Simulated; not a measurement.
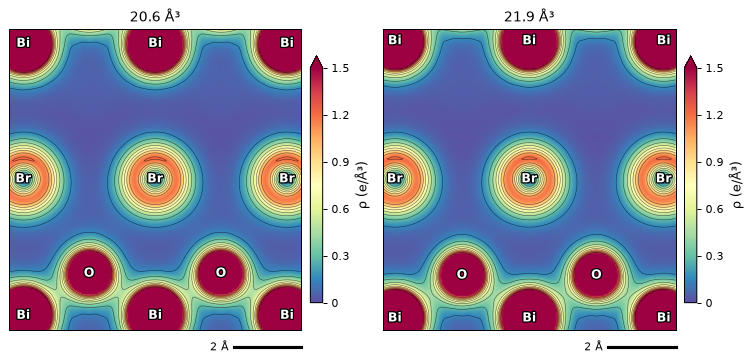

BiBrO. The valence electron density of cells scaled evenly to different volumes (given per atom above each panel), on the (010) plane of each (indices in the axes of the cell below), at one length scale and on one colour scale.

All numbers below come from Kohn-Sham DFT of a periodic cell, PBEsol, built-in PAW.

The largest cell:

```xyz
6
Lattice="3.9928 0.0000 0.0000 0.0000 3.9928 0.0000 0.0000 0.0000 8.2354" Properties=species:S:1:pos:R:3 pbc="T T T"
Bi    1.9964    0.0000    6.9672
Bi    0.0000    1.9964    1.2683
Br    1.9964    0.0000    2.8577
Br    0.0000    1.9964    5.3777
O     1.9964    1.9964    0.0000
O     0.0000    0.0000    0.0000
```

| volume (Å³/atom) | Bi–O contact in the plane (Å) | ρ at its midpoint (e/Å³) | pressure (GPa) | gap on the mesh (eV) | 
| --- | --- | --- | --- | --- |
| 20.64 | 2.320 | 0.486 | 0.0 | 2.08 | 
| 21.06 | 2.335 | ? | ? | ? | 
| 21.88 | 2.365 | 0.446 | −4.6 | 2.05 | 

What values belong in the row with question marks?

Answer. Over the known rows ln ρ falls by 1.91 per Å of Bi–O distance (the line through the two), which gives 0.472 e/Å³ at 2.335 Å; the calculation gives 0.472 e/Å³. For the pressure, a straight line in volume between the neighbouring rows gives −1.6 GPa; the calculation gives −1.7. For the gap on the mesh, a straight line in volume between the neighbouring rows gives 2.07 eV; the calculation gives 2.07.

Cost: 3 timed runs behind this (PBEsol single point; inputs of 6 atoms) took 6.3 to 7.5 s of wall time each, on one thread of Intel Xeon at 2.3 GHz. Launch command: `dft run input.yaml --threads 1 --pin off --max-ram 3584MiB --backend cpu --events-out ev --progress --plain --runs-dir out`. The hosts were shared with other jobs. The program was a development build.
